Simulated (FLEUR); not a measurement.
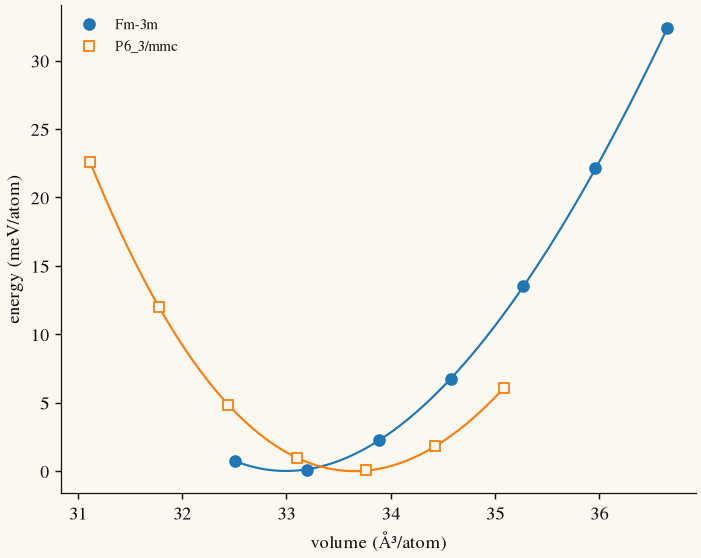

The figure shows the energy against volume, with one curve for each structure, for Gd. Each energy curve has its own zero, so the curves don't rank the structures.

Calculation (FLEUR MaX-R8.1 (later development tree)): all-electron LAPW DFT, collinear spins; energies at scaled volumes of the given cell, shape and fractions fixed, counted from the fit's minimum, third-order Birch-Murnaghan fit. Level: PBE, collinear spin.

- occupations: Fermi–Dirac
- smearing width: 0.05 eV
- potentials: all electron

Settings that differ: Fm-3m: k mesh 9×9×9; P6_3/mmc: k mesh 8×8×5.

Tabulate the plotted points.

Fm-3m:
```json
{"volume (Å³/atom)": "32.51", "energy (meV/atom)": "0.73"}
{"volume (Å³/atom)": "33.20", "energy (meV/atom)": "0.11"}
{"volume (Å³/atom)": "33.89", "energy (meV/atom)": "2.26"}
{"volume (Å³/atom)": "34.58", "energy (meV/atom)": "6.76"}
{"volume (Å³/atom)": "35.27", "energy (meV/atom)": "13.50"}
{"volume (Å³/atom)": "35.96", "energy (meV/atom)": "22.12"}
{"volume (Å³/atom)": "36.65", "energy (meV/atom)": "32.42"}
```

P6_3/mmc:
```json
{"volume (Å³/atom)": "31.12", "energy (meV/atom)": "22.56"}
{"volume (Å³/atom)": "31.78", "energy (meV/atom)": "11.97"}
{"volume (Å³/atom)": "32.44", "energy (meV/atom)": "4.86"}
{"volume (Å³/atom)": "33.10", "energy (meV/atom)": "0.95"}
{"volume (Å³/atom)": "33.77", "energy (meV/atom)": "0.05"}
{"volume (Å³/atom)": "34.43", "energy (meV/atom)": "1.83"}
{"volume (Å³/atom)": "35.09", "energy (meV/atom)": "6.10"}
```
